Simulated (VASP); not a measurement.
System: rutile-type SiO$_{2}$, space group P4_2/mnm, 6 atoms in the cell. The cell is scaled at fixed shape and fractional positions. At 7.79 Å³/atom, a = 4.181 Å, c = 2.673 Å (tetragonal axes). VASP 6.6.1; r2SCAN, VASP PAW PBE potentials, release 64 (Si, O), no spin polarisation, no spin-orbit coupling, 6×6×8 k mesh, 520 eV cutoff, Gaussian smearing of 0.02 eV.

At 7.79 Å³/atom the lowest conduction levels at the points plotted lie 6.50 eV (Γ), 8.15 eV (A), 8.38 eV (M) and 8.68 eV (X) above the valence top at Γ.

How does each level move from 7.48 Å³/atom to 8.10 Å³/atom?

Answer. Γ falls by 1.50 eV, A falls by 1.06 eV, M falls by 1.00 eV and X falls by 1.11 eV. Straight lines against ln V have slopes of −18.7 eV at Γ, −13.1 eV at A, −12.6 eV at M and −13.9 eV at X. The lowest is the one at Γ, over the whole range, so among these points the gap stays direct.

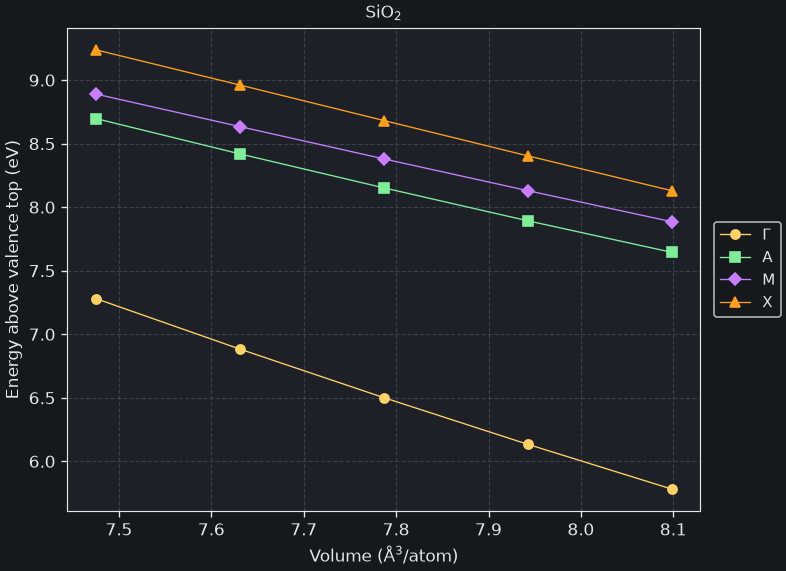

Lowest conduction level at each named k point, counted from the valence-band top at Γ.

| volume | Γ (eV) | A (eV) | M (eV) | X (eV) |
| --- | --- | --- | --- | --- |
| 7.48 Å³/atom | 7.28 | 8.70 | 8.89 | 9.24 |
| 7.63 Å³/atom | 6.88 | 8.42 | 8.63 | 8.96 |
| 7.79 Å³/atom | 6.50 | 8.15 | 8.38 | 8.68 |
| 7.94 Å³/atom | 6.13 | 7.89 | 8.13 | 8.40 |
| 8.10 Å³/atom | 5.78 | 7.64 | 7.89 | 8.13 |

The PAW data sets were made with another functional. LDA, GGA and most meta-GGA functionals understate gaps. The usual form of SiO2 is α-quartz.

Timing: 5 timed runs behind this (r2SCAN equation of state; inputs of 6 atoms) took 34 to 38 s of wall time each (median 38 s), on 2 MPI ranks of Intel Xeon 6975P-C (Granite Rapids). Launch command: `mpirun -np 2 vasp_std > vasp.out`. The hosts were shared with other jobs, which can slow a run.
